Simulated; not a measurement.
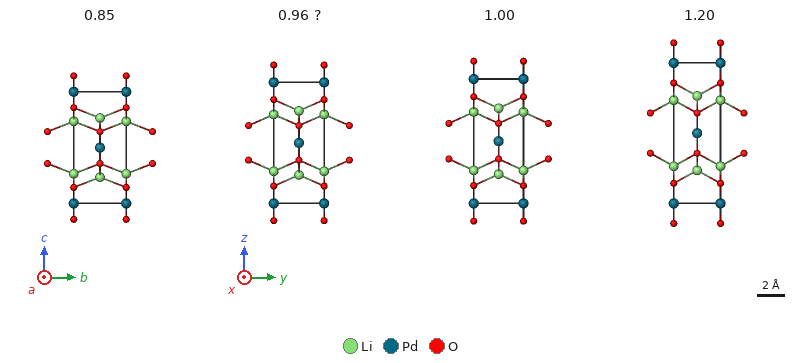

Solid Li$_{2}$PdO$_{2}$ (Immm): the ratio of the cell's length along z to its lengths across, counted as 1 for the reference, is changed at fixed volume (a c/a path), with the atoms kept at their fractional coordinates. x, y and z are the Cartesian axes of the input. Style: ball-and-stick. Shown: the conventional cell (2 times the calculation's cell), repeated 1 × 1 × 1 with one cell outlined, along the a axis. Lengths and directions refer to the drawn axes.

Method: DFT PBEsol, scalar-relativistic, plane waves, PAW. (plane-wave cutoff 420 eV; k-point mesh 12 × 12 × 12; occupations gaussian; smearing width 0.05 eV; no spin polarisation). Energies (free energies at the smearing named) are counted from the cell as listed in its source, which wasn't relaxed.

```
axial ratio over its reference value  energy change (meV/atom)
                                0.85                     105.2
                                0.92                      31.4
                                0.96                         ?
                                1.00                       0.0
                                1.10                      14.1
                                1.20                      71.8
```

Estimate the missing energy from the other rows, and compare with the calculation.

A straight line between the two neighbours gives 15.7 meV/atom. A cubic through the four nearest rows (0.85, 0.92, 1.00, 1.10) gives, with Lagrange weights, (−0.0853)(105.2) + (0.6111)(31.4) + (0.5133)(0.0) + (−0.0391)(14.1) = 9.7 meV/atom. The calculation gives 9.9 meV/atom, so the cubic is 0.2 meV/atom too low and the straight line 5.8 meV/atom too high, as the curve bends upwards here.

The whole profile:

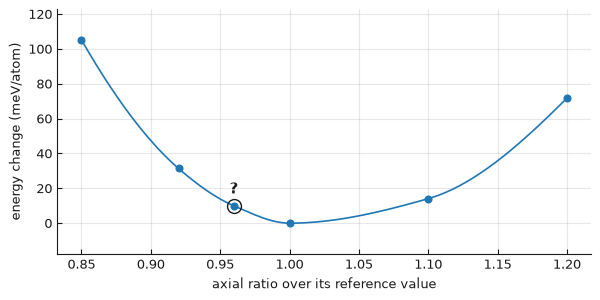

Timing: 6 of the runs behind this (PBEsol single point; inputs of 5 atoms) took 13 to 14 s of wall time each (median 13 s), on one thread (processor not recorded). The program was a development build.
